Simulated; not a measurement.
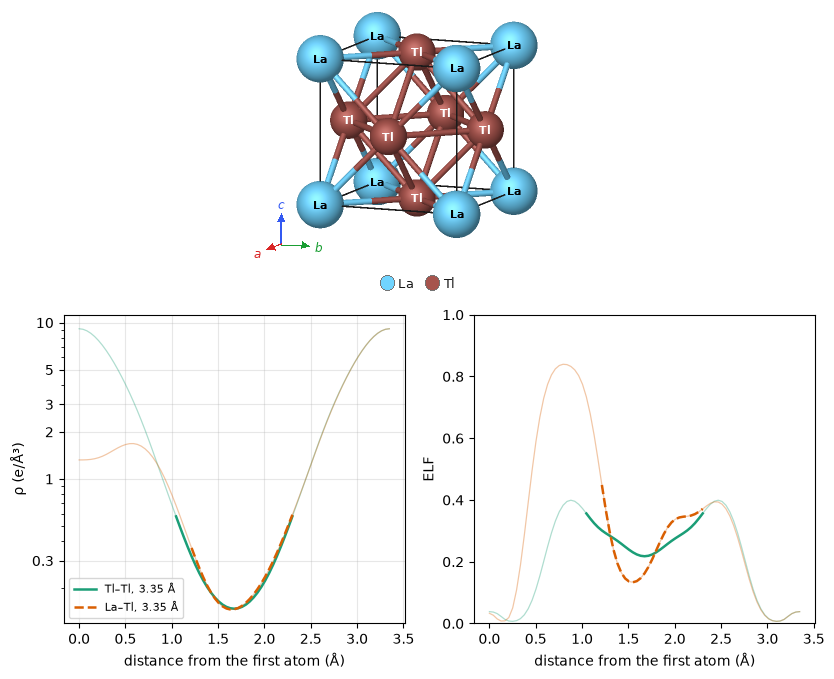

The picture shows: LaTl₃. Valence electron density and ELF along straight lines between neighbouring atoms. Thin, pale parts lie inside the atomic spheres. The structure is drawn too.

Space group Pm-3m; computed pressure about 2 GPa in this cell.

All numbers below come from DFT, PBEsol, PAW with the program's default frozen-core files, scalar-relativistic.

Core electrons are frozen (PAW), and the valence fields are smoothed inside the atomic spheres.

Compare the contacts.

Tl–Tl (3.35 Å): the density is about 0.15 e/Å³ at the midpoint; the ELF is about 0.20 at the midpoint: no localised pair shows between them.
La–Tl (3.35 Å): ρ at the midpoint is about 0.15 e/Å³; the ELF is about 0.15 at the midpoint; no shared electron pair shows on this line.

Timing: the run behind this (4 atoms in its input) took 11 s of wall time on one thread of Arm Neoverse V1, with a peak memory of 0.49 GiB. The host was shared, so the time is rough. The program was a development build.
